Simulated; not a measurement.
Given this structure:

```yaml
crystal:
  lattice:
    - [3.18518, 0.00000, 0.00000]
    - [-1.59259, 2.75844, 0.00000]
    - [0.00000, 0.00000, 22.31496]
  atoms:
    - { symbol: Mo, position: [0.00000, 0.00000, 0.00022] }
    - { symbol: S, position: [0.33333, 0.66667, 0.26353] }
    - { symbol: S, position: [0.66667, 0.33333, 0.07024] }
    - { symbol: Mo, position: [0.66667, 0.33333, 0.33356] }
    - { symbol: S, position: [0.00000, 0.00000, 0.59687] }
    - { symbol: S, position: [0.33333, 0.66667, 0.40358] }
    - { symbol: Mo, position: [0.33333, 0.66667, 0.66689] }
    - { symbol: S, position: [0.66667, 0.33333, 0.93020] }
    - { symbol: S, position: [0.00000, 0.00000, 0.73691] }
```

Interpret the file: composition, symmetry and coordination.

Answer. The material is MoS2. The structure has R3m (No. 160) symmetry and a rhombohedral (trigonal R) lattice. Atoms per cell: 9 (3 Mo, 6 S). Mo is linked to six S in a trigonal prismatic arrangement at 2.41 Å. S is linked to three Mo in a trigonal pyramidal arrangement at 2.41 Å. Some metal-metal contacts may not be counted. The contacts within bonding distance build MoS2 layers parallel to (001).

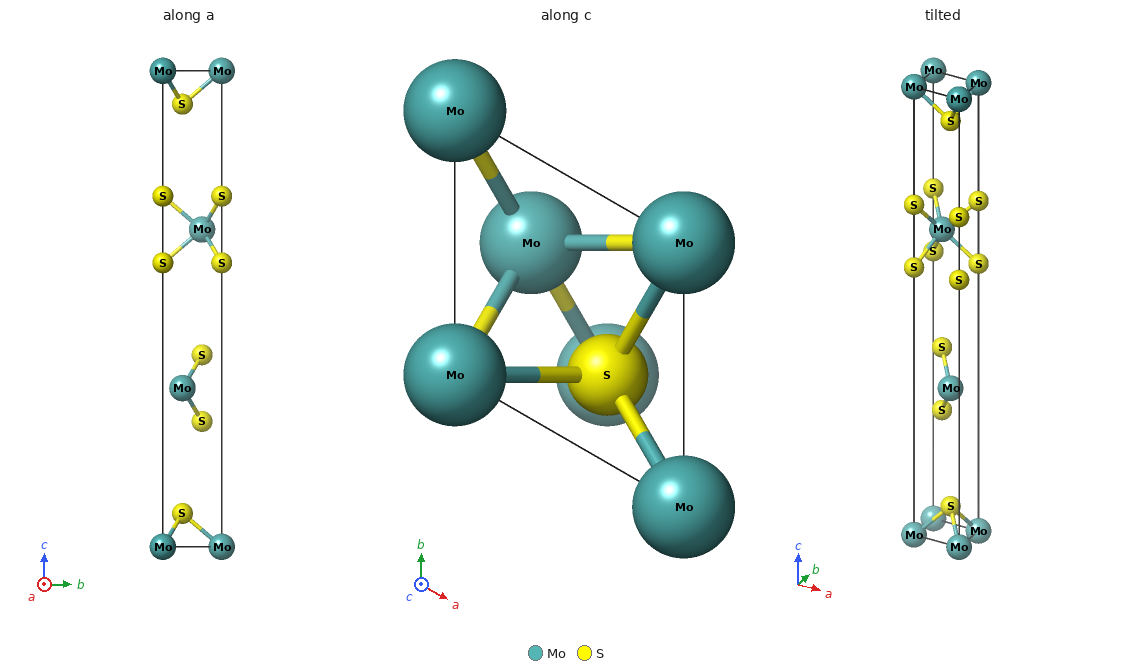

We look at a ball-and-stick model of the crystal along the a axis, along the c axis and slightly off an axis. The parallelepiped is the conventional unit cell. Colours: molybdenum teal, sulfur yellow.

Source of the structure: a structure listed in the Materials Project. Earlier steps of the study, as a rule a relaxation of our own, may have changed the cell and positions, so they can lie some per cent off the listed ones. A calculation with the program used it as input.

A run of the PBE single point behind this (39 atoms in its input) took 65 s of wall time on 4 threads of AMD EPYC (Zen 3), with a peak memory of 2 GiB. Command: `dft run input.yaml --threads 4 --pin off --max-ram 10240MiB --backend cpu --events-out ev --progress --plain --runs-dir out`. The host was shared, so the time is rough. The program was a development build.
